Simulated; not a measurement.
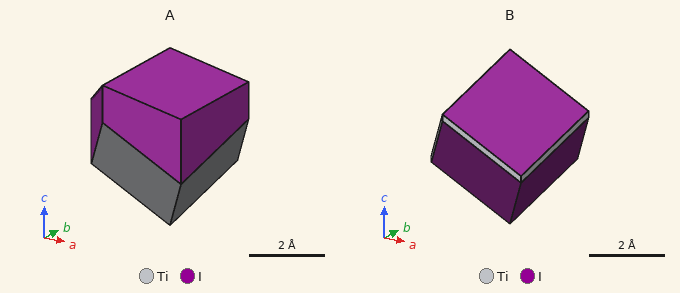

Computed Voronoi cells of the 2 sites of this structure, drawn to one scale and in one orientation; each face has the colour of the neighbour behind it.

TiI2, space group P-3m1 (No. 164), a = 3.965 Å, b = 3.965 Å, c = 6.810 Å, α = 90.00°, β = 90.00°, γ = 120.00°

| site | Wyckoff | x | y | z |
| --- | --- | --- | --- | --- |
| Ti | 1a | 0.0000 | 0.0000 | 0.0000 |
| I | 2d | 0.3333 | 0.6667 | 0.2515 |

The structure is a calculation's input; it may be strained or unrelaxed.

### Which cell belongs to which site?

A is I (12 faces above 1 % of the solid angle, 34.7 Å³, facing I 52 %, Ti 48 %); B is Ti (6 faces above 1 % of the solid angle, 23.3 Å³, mostly facing I).

The PBE+D3(BJ) single point behind this (3 atoms in its input) took 82 s of wall time on one thread of Arm Neoverse N1, with a peak memory of 0.65 GiB. The host was shared with other jobs. The program was a development build.
